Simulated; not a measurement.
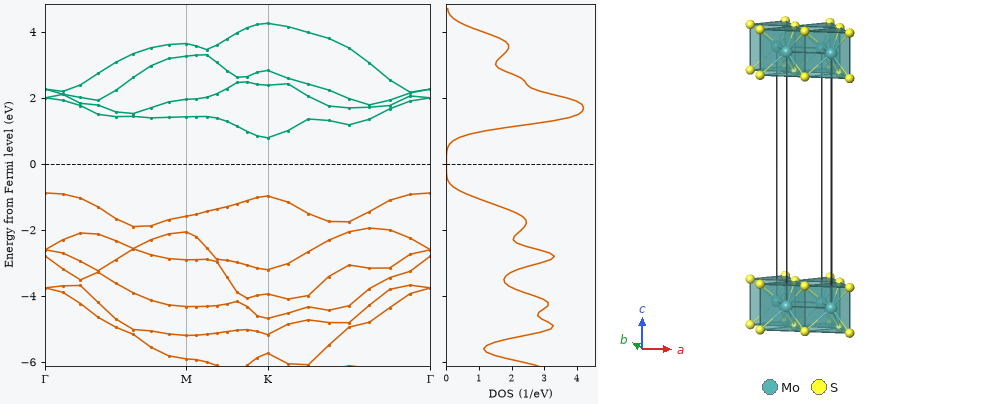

Band structure and density of states, beside the structure. Energies are counted from the Fermi level. The DOS curve is built from the levels of the k mesh with Gaussians 0.55 eV wide, which also blur the band edges; ripples of that width can come from the mesh.

Input of the run:

```yaml
crystal:
  lattice:
    - [3.1841260822, 0.0, 0.0]
    - [-1.5920630411, 2.757534076, 0.0]
    - [0.0, 0.0, 17.33459995]
  atoms:
    - { symbol: Mo, position: [0.0, 0.0, 0.0] }
    - { symbol: S, position: [0.3333333333, 0.6666666667, 0.91050702] }
    - { symbol: S, position: [0.3333333333, 0.6666666667, 0.08949298] }
kpoints:
  mp_grid: { grid: [10, 10, 2] }
  band_path:
    path:
      - [0.0, 0.0, 0.0]
      - [0.5, 0.0, 0.0]
      - [0.3333333333, 0.3333333333, 0.0]
      - [0.0, 0.0, 0.0]
      - [0.0, 0.0, 0.5]
      - [0.5, 0.0, 0.5]
      - [0.3333333333, 0.3333333333, 0.5]
      - [0.0, 0.0, 0.5]
    npoints: 8
scf:
  occupations: { method: fermi_dirac, width: 0.05 }
hamiltonian:
  xc: r2scan
  pseudopotentials: { kind: all_electron, lapw: { basis_error: 0.002 } }
output:
  forces: true
  stress: true
  eigenvalues: true
```

System: a single 1H layer of MoS$_{2}$, 3 atoms in the cell.

r2SCAN, all-electron LAPW, no spin polarisation, no spin-orbit coupling, 10×10×2 k mesh.

**Is there a gap? Give its size, its kind and where the band edges lie.**

The material is gapped. The gap along this path is 1.67 eV and indirect, from the valence-band top at Γ to the conduction-band bottom at K; the smallest direct gap is 1.76 eV, at K. At K the top valence band lies only 0.09 eV lower.

**How much do the top valence band and the lowest conduction band disperse along the path?**

The top valence band spans 1.0 eV and the lowest conduction band 1.2 eV.

**How many bands meet at the valence-band top?**

The top valence level at Γ is a single band, not degenerate (spin aside).

**What are the direct gaps at K, Γ and M?**

The direct gaps are 1.76 eV at K, 2.88 eV at Γ and 3.01 eV at M.

Spin-orbit coupling is left out, which matters for Mo. The measured monolayer has a direct gap at K; the cell width and spin-orbit coupling decide how near Γ comes to the top. LDA, GGA and most meta-GGA functionals understate gaps.

The r2SCAN band structure behind this (3 atoms in its input) took 34 s on 2 threads of AMD EPYC 7R43 (Zen 3), with a peak memory of 0.52 GiB. Launch command: `dft run input.yaml --threads 2 --pin off --max-ram 8192MiB --backend cpu --events-out ev --progress --plain --runs-dir out`. The host was shared, so the time is rough. The program was a development build.
